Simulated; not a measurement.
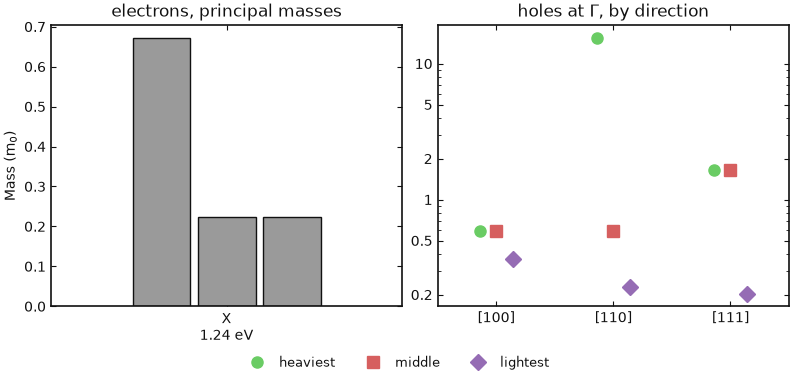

Effective masses at the band extrema of zincblende SiC, space group F-43m, 2 atoms in the primitive cell, in a cell relaxed beforehand (cubic a = 4.357 Å), in units of the free-electron mass, from finite differences of the levels. Left, the three principal masses of each conduction valley, with its energy above the valence top; right, the masses of the bands that meet at the valence top.

Computed with an electronic-structure code: PBEsol, built-in PAW set, no spin polarisation, no spin-orbit coupling, 10×10×10 k mesh, 420 eV cutoff, fixed occupations.

**What are the masses of the lowest valley?**

It lies at X, 1.24 eV above the valence top, with one mass of 0.671 and two of 0.223. Its 3 equivalent valleys give a density-of-states mass N^(2/3) (m1 m2 m3)^(1/3) = 0.669, and averaged over them a conductivity mass 3/(1/m1 + 1/m2 + 1/m3) = 0.287.

**How do the hole masses depend on direction?**

Along [100] 0.587, 0.587 and 0.368; along [110] 15.5, 0.587 and 0.23; along [111] 1.64, 1.64 and 0.204.

The PAW data sets were made with another functional. LDA, GGA and most meta-GGA functionals understate gaps. Without spin-orbit coupling the bands that meet at the top aren't the heavy and light holes of experiment. An understated gap makes light masses too light.

Run time: the run behind this (2 atoms in its input) took 1 s of wall time on one thread of Intel Xeon Platinum 8488C (Sapphire Rapids), with a peak memory of 0.29 GiB. Command: `dft run input.yaml --threads 1 --pin off --max-ram 3072MiB --backend cpu --events-out ev --progress --plain --runs-dir out`. The host was shared, and the program was a development build.
